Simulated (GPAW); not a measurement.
System: HfPRu, space group P-62m (No. 189).

Input file:
```
from ase import Atoms
from ase.eos import EquationOfState
from ase.io import Trajectory
from ase.units import GPa
from gpaw import GPAW, PW

atoms = Atoms(['Hf', 'Hf', 'Hf', 'Ru', 'Ru', 'Ru', 'P', 'P', 'P'],
              cell=[[6.3982067545, 0.0, 0.0],
                    [-3.1991033773, 5.5410095881, 0.0],
                    [0.0, 0.0, 3.76748512]],
              scaled_positions=[[0.58351356, 0.0, 0.5],
                                [0.41648644, 0.41648644, 0.5],
                                [0.0, 0.58351356, 0.5],
                                [0.0, 0.2464013, 0.0],
                                [0.7535987, 0.7535987, 0.0],
                                [0.2464013, 0.0, 0.0],
                                [0.0, 0.0, 0.5],
                                [0.3333333333, 0.6666666667, 0.0],
                                [0.6666666667, 0.3333333333, 0.0]],
              pbc=True)

traj = Trajectory('eos.traj', 'w')
volumes, energies = [], []
for x in [0.94, 0.96, 0.98, 1.0, 1.02, 1.04, 1.06]:
    a = atoms.copy()
    a.set_cell(atoms.cell * x**(1 / 3), scale_atoms=True)
    calc = GPAW(mode=PW(600),
                xc='LDA',
                kpts={'size': (3, 3, 5), 'gamma': True},
                occupations={'name': 'fermi-dirac', 'width': 0.05},
                nbands=84,
                convergence={'density': 1e-05, 'energy': 1e-05},
                maxiter=150,
                txt=f'eos-{x:.2f}.txt')
    a.calc = calc
    energies.append(a.get_potential_energy(force_consistent=True))
    volumes.append(a.get_volume())
    p = -a.get_stress()[:3].mean() / GPa
    calc.write(f'eos-{x:.2f}.gpw')
    traj.write(a)
    print(f'{x:.2f} {volumes[-1]:10.4f} A^3 {energies[-1]:14.6f} eV {p:9.3f} GPa', flush=True)

v0, e0, B = EquationOfState(volumes, energies, eos='birchmurnaghan').fit()
print(f'V0 = {v0:.4f} A^3, E0 = {e0:.6f} eV, B0 = {B / GPa:.2f} GPa')
```

Launched with:
```bash
OMP_NUM_THREADS=1 python run.py
```

Method: PAW DFT in plane waves, on a grid or in atomic orbitals, no spin polarisation; energies at scaled volumes of the given cell, shape and fractions fixed, counted from the fit's minimum, third-order Birch-Murnaghan fit (GPAW 26.7.0). Level: LDA.

k mesh 3×3×5; occupations Fermi–Dirac; smearing width 0.05 eV; potentials GPAW PAW data sets (gpaw data 1.2.1); wave cutoff 600 eV; program settings basis pw.

Describe the result: the energy and pressure against volume. The volume takes the values 13.95, 14.25, 14.54, 14.84, 15.14, 15.43, 15.73 Å³/atom.

A third-order Birch–Murnaghan fit gives V0 = 14.38 Å³/atom, B0 = 251 GPa and B′ = 4.5. The energy is 10.72 meV/atom at volume 13.95 Å³/atom and 84.12 meV/atom at 15.73 Å³/atom; the lowest computed point is at volume 14.25 Å³/atom (1.01 meV/atom), in a single well. The pressure falls from 8.06 GPa at volume 13.95 Å³/atom to −18.50 GPa at 15.73 Å³/atom, and changes sign near 14.38 Å³/atom.

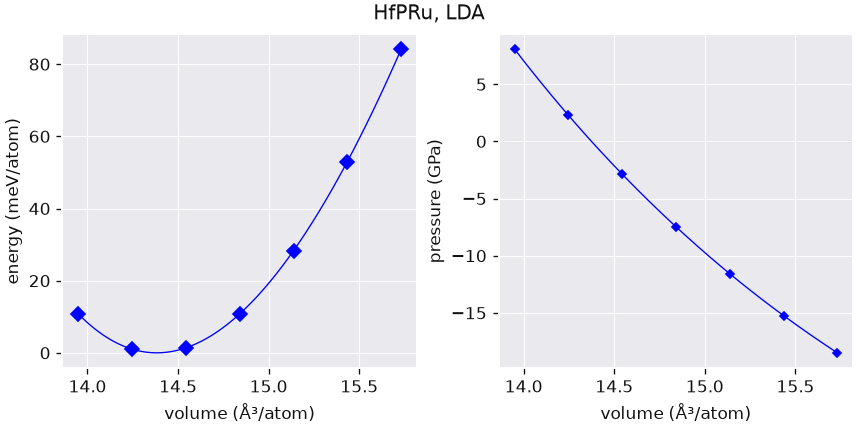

Note: the atomic fractions, and in a volume scan the shape, are frozen while scaling, which makes layered, chain and framework solids too stiff.

Run time: the LDA equation of state behind this (9 atoms in its input) took 12 min of wall time on one thread of Arm Neoverse V1. The host was shared with other jobs.
